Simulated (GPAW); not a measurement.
Misses of the computed bulk modulus against measured values for 6 crystals, in order of the measured value (77 to 443 GPa). Calculated with GPAW for static lattices; spin-orbit coupling is off unless named.

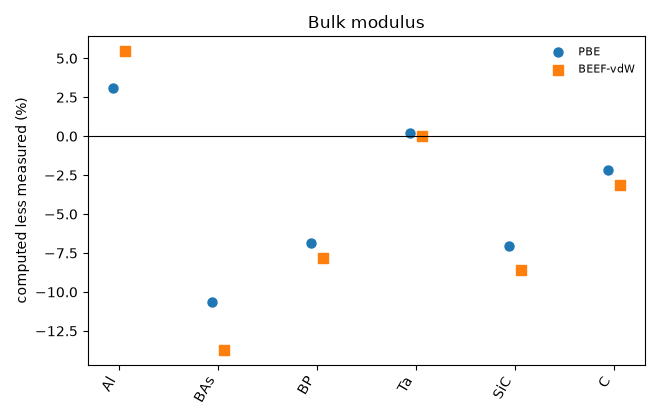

> Read the plot: how do the levels err?

PBE lies closest. Mean absolute errors: PBE 5.0, BEEF-vdW 6.4 %; mean signed errors: PBE -3.9, BEEF-vdW -4.6. The worst miss is BEEF-vdW on BAs (-13.7). Measured values as reported or quoted in arxiv:1901.06272; pmc:3831299, doi:10.1107/S0021889813023728; arxiv:1701.05631; arxiv:1910.08312; arxiv:1808.08201; arxiv:1911.11281, doi:10.1063/1.5116025.

Timing: 12 timed runs behind this needed 26 s to 1.9 min of wall time each (median 80 s), on one thread of various Arm Neoverse and Intel Xeon processors. The hosts were shared, so the times are rough.
